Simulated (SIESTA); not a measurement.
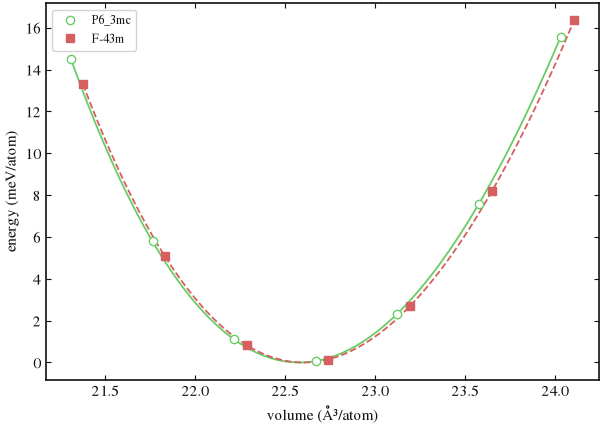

Method: DFT in numerical atomic orbitals with pseudopotentials, no spin polarisation; energies at scaled volumes of the given cell, shape and fractions fixed, counted from the fit's minimum, third-order Birch-Murnaghan fit (SIESTA 5.4.2). Level: LDA.

- occupations: Fermi–Dirac
- smearing width: 0.05 eV
- potentials: PseudoDojo 0.4 standard, converted to PSML, two zetas on semicore shells

**Figure.** Energy against volume, with one curve for each structure, for MgS. Each energy curve has its own zero, so the curves don't rank the structures.

Settings that differ: P6_3mc: k mesh 8×8×4; F-43m: k mesh 8×8×8.

The fitted equilibrium volumes, smallest first, are P6_3mc 22.578, F-43m 22.602 Å³/atom. The fitted bulk moduli, smallest first, are F-43m 58.4, P6_3mc 59.2 GPa.

Caveats: mulliken charges of long orbitals; shape and atomic fractions are frozen while scaling, which makes layered, chain and framework solids too stiff.

Of two timed runs behind this (LDA equation of state; inputs of 2 to 4 atoms), the shorter needed 2.2 min of wall time and the longer 3.8 min, on one thread of Arm Neoverse V1. The hosts were shared with other jobs, which can slow a run.
